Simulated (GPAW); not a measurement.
System: HfO₂ (space group P4_2/nmc).

Calculation (GPAW 26.7.0): PAW DFT in plane waves, on a grid or in atomic orbitals, no spin polarisation; energies at scaled volumes of the given cell, shape and fractions fixed, counted from the fit's minimum, third-order Birch-Murnaghan fit. All runs: no spin polarisation.

```tsv
setting	value
occupations	Fermi–Dirac
smearing width	0.05 eV
wave cutoff	800 eV
```

Settings that differ: PBEsol: k mesh 8×8×5, potentials PAW-data-sets-made-by gpaw-setup-for-the-functional; LDA: k mesh 5×5×4, potentials GPAW-PAW-data-sets-(gpaw-data-1.2.1).

Describe the result: the energy against volume, with one curve for each functional. The cases: PBEsol; LDA.

The fitted equilibrium volumes, smallest first, are LDA 10.695, PBEsol 11.019 Å³/atom. The fitted bulk moduli, smallest first, are PBEsol 260.5, LDA 277.7 GPa.

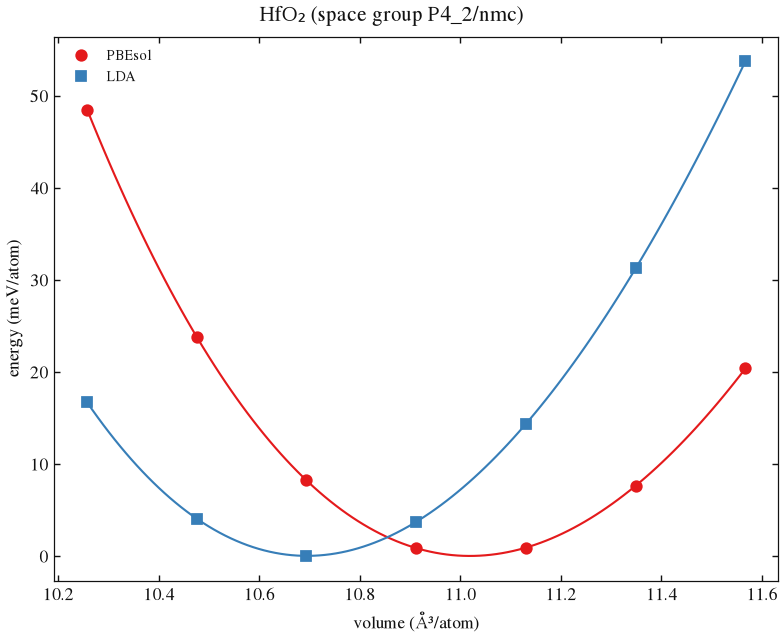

Keep in mind: the atomic fractions, and in a volume scan the shape, are frozen while scaling, which makes layered, chain and framework solids too stiff.

Wall time of the runs with 6 atoms in the input: LDA equation of state, 3 min on one thread of Intel Xeon 6975P-C (Granite Rapids); PBEsol equation of state, 3.2 min on 4 MPI ranks of Arm Neoverse V2. The times give a sense of scale, and aren't a controlled comparison. The hosts were shared with other jobs, which can slow a run.
